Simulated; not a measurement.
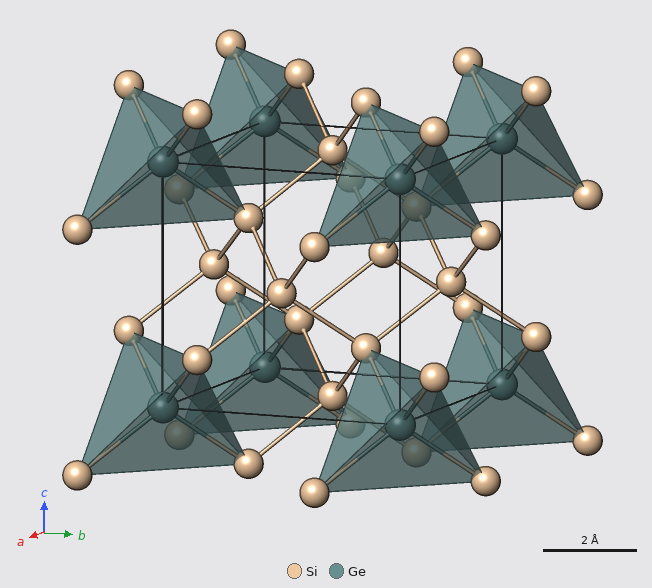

We look at a polyhedral model of the crystal slightly off an axis. The parallelepiped is the conventional unit cell. Some atoms of the next cells are drawn as well. Cell: a = 5.577 Å, b = 5.577 Å, c = 5.389 Å, α = 90.00°, β = 90.00°, γ = 90.00°.

Notes on the structure:

The material is Si₇Ge. The symmetry is that of P-42m (No. 111), on a primitive tetragonal lattice. Counting shared atoms by their share gives 7 Si, 1 Ge, or 8 atoms. The polyhedra are GeSi4 tetrahedra; they share no atoms with one another. The coordination shell of Ge holds four Si in a tetrahedral arrangement at about 2.4 Å. Si takes three kinds of site: 4n with three Si and one Ge in a tetrahedral arrangement (about 2.4 Å to Si, 2.4 Å to Ge); 2f with four Si in a tetrahedral arrangement at about 2.4 Å; 1d with four Si in a tetrahedral arrangement at about 2.4 Å. The bonds build a three-dimensional framework.

The cell started as a structure listed in the Materials Project. It was relaxed with the program, DFT r2SCAN, scalar-relativistic, plane waves, PAW under a constraint or pressure on the cell, so some stress remains.

Cost: the r2SCAN cell relaxation behind this (8 atoms in its input) took 80 s on 2 threads of Intel Xeon Platinum 8488C (Sapphire Rapids), with a peak memory of 0.97 GiB. Launch command: `dft run input.yaml --threads 2 --pin off --max-ram 5120MiB --backend cpu --events-out ev --progress --plain --runs-dir out`. The host was shared, and the program was a development build.
